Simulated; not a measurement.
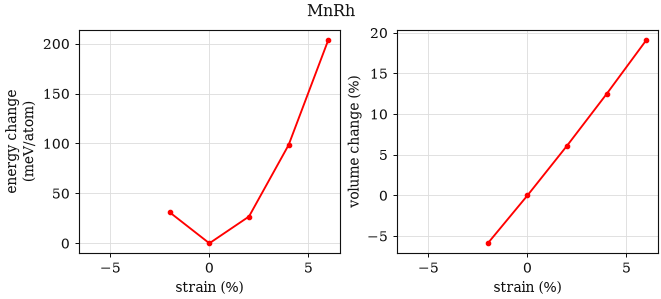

The picture above shows the energy change and volume change against strain for MnRh, space group Pm-3m (No. 221).

The given structure:
```xyz
2
Lattice="3.0326 0.0000 0.0000 0.0000 3.0326 0.0000 0.0000 0.0000 3.0326" Properties=species:S:1:pos:R:3 pbc="T T T"
Mn    0.0000    0.0000    0.0000
Rh    1.5163    1.5163    1.5163
```

How it was computed, with an electronic-structure code: energy, stress and cell of a relaxed crystal along a series of strains, atoms and what the cell freedom names relaxed within the symmetry; plane waves with PAW datasets, Γ-centred k mesh; energies extrapolated to zero smearing. Level: PBE, collinear spin. The state reached is ferromagnetic.

- wave cutoff: 420 eV
- k mesh: 14×14×14
- occupations: Gaussian
- smearing width: 0.1 eV
- strain kind: isotropic
- cell freedom: cell held, all vectors scaled

The points at strain −6 % and −4 % are left out of the plot. What values does the calculation give there?

```csv
strain (%),energy change (meV/atom),volume change (%)
-6,324,-16.94
-4,133,-11.53
```

Timing: 7 timed runs behind this (PBE single point; inputs of 2 atoms) took 13 to 22 s of wall time each (median 21 s), on one thread (processor not recorded). The program was a development build.
